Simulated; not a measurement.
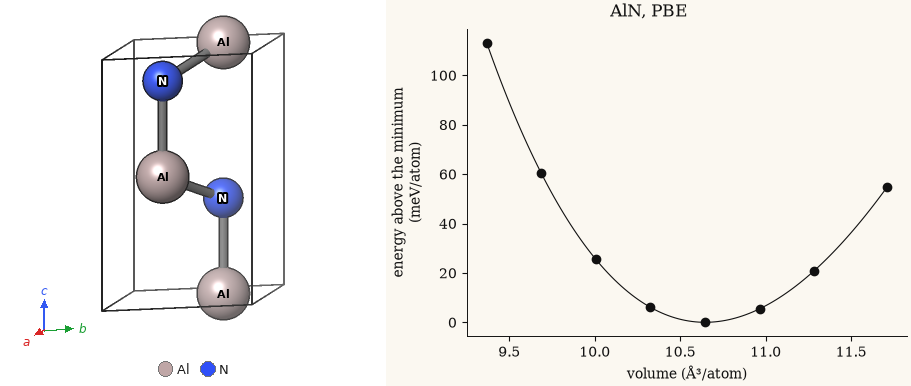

Caption: Energy above the minimum against volume for AlN, space group P6_3mc (No. 186). The conventional cell is drawn beside the plot.

A third-order Birch–Murnaghan fit gives V0 = 10.65 Å³/atom, B0 = 192 GPa and B′ = 3.9. The energy above the minimum is 113.2 meV/atom at volume 9.368 Å³/atom and 54.7 meV/atom at 11.710 Å³/atom; the lowest computed point is at volume 10.645 Å³/atom (0.0 meV/atom), in a single well.

Calculation: third-order Birch-Murnaghan fit to density functional energies at scaled volumes of the given relaxed cell, shape and atoms relaxed at each volume (as far as symmetry leaves them free); energies count from the fitted minimum; plane waves with PAW datasets, Γ-centred k mesh. Level: PBE, no spin polarisation.

- wave cutoff: 420 eV
- k mesh: 9×9×6
- occupations: Gaussian
- smearing width: 0.02 eV

Cell as given: a = 3.130 Å, b = 3.130 Å, c = 5.018 Å, α = 90.00°, β = 90.00°, γ = 120.00°; 4 atoms.

Caveats: odd k mesh can miss points on the zone edge.

Input of one of the runs behind the figure:
```
crystal:
  lattice:
    - [3.113, 0.0, 0.0]
    - [-1.5565, 2.695937082, 0.0]
    - [0.0, 0.0, 4.981]
  atoms:
    - { symbol: Al, position: [0.3333333333, 0.6666666667, 0.0] }
    - { symbol: Al, position: [0.6666666667, 0.3333333333, 0.5] }
    - { symbol: "N", position: [0.3333333333, 0.6666666667, 0.38] }
    - { symbol: "N", position: [0.6666666667, 0.3333333333, 0.88] }
basis:
  ecutwfc: 420
kpoints:
  mp_grid: { grid: [9, 9, 6] }
hamiltonian:
  xc: pbe
scf:
  occupations: { method: gaussian, width: 0.02 }
output:
  forces: true
  stress: true
  eigenvalues: true
  write_density: true
  write_potential: true
  elf: true
  volumetric_format: npy
relax:
  adjacent_minimum: "off"
  f_tol: 0.005
  max_steps: 80
  cell: { stress_tol: 0.05 }
```

Command:
```bash
dft run input.yaml --threads 1 --pin off --max-ram 2560MiB --backend cpu --events-out ev --progress --plain --runs-dir out
```

Wall time of the runs with 4 atoms in the input, where recorded: PBE fixed-volume relaxation (6 runs), 8 to 13 s each; PBE cell relaxation, 22 s. They ran on one thread of Arm Neoverse V2. The times give a sense of scale, and aren't a controlled comparison. The hosts were shared, so the times are rough. The program was a development build.
